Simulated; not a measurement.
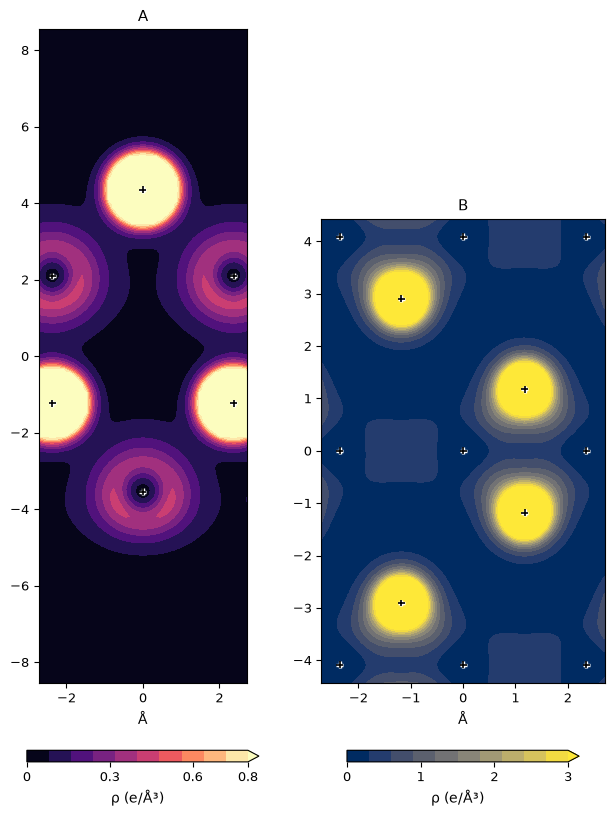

The valence electron density of 2 systems, each on a plane through atoms (crosses mark nuclei in the plane).

The calculation used DFT PBEsol, scalar-relativistic, plane waves, PAW.

System 1: SiO₂, the (11̄0) plane of the conventional cell. Space group Ibam.

```
Si O
1.0
     5.75676    0.00000    0.00000
     0.00000    5.79923    0.00000
     0.00000    0.00000    4.70615
Si O
4 8
Direct
  0.00000 0.00000 0.75000
  0.50000 0.50000 0.25000
  0.00000 0.00000 0.25000
  0.50000 0.50000 0.75000
  0.35494 0.35628 0.50000
  0.85494 0.85628 0.00000
  0.64506 0.35628 0.00000
  0.14506 0.85628 0.50000
  0.35494 0.64372 0.00000
  0.85494 0.14372 0.50000
  0.14506 0.14372 0.00000
  0.64506 0.64372 0.50000
```

System 2: SrSi (slab), the (100) plane of the calculation cell, a cut from vacuum to vacuum. 

**Match each panel to its system.**

Panel A is system 2, SrSi: the plane holds Si and Sr. Sr–Si (3.27 Å): ρ is about 0.13 e/Å³ halfway. Panel B is system 1, SiO₂: the plane holds Si and O. Si–O (1.67 Å): ρ is about 1.2 e/Å³ halfway.

Wall-clock times: PBEsol cell relaxation (6 atoms), 57 s; PBEsol relaxation (8 atoms), 1.7 min. They ran on one thread (processor not recorded). Launch command: `dft run input.yaml --threads 1 --pin off --max-ram 3072MiB --backend cpu --events-out ev --progress --plain --runs-dir out`. Each time covers all that its run computed. The program was a development build.
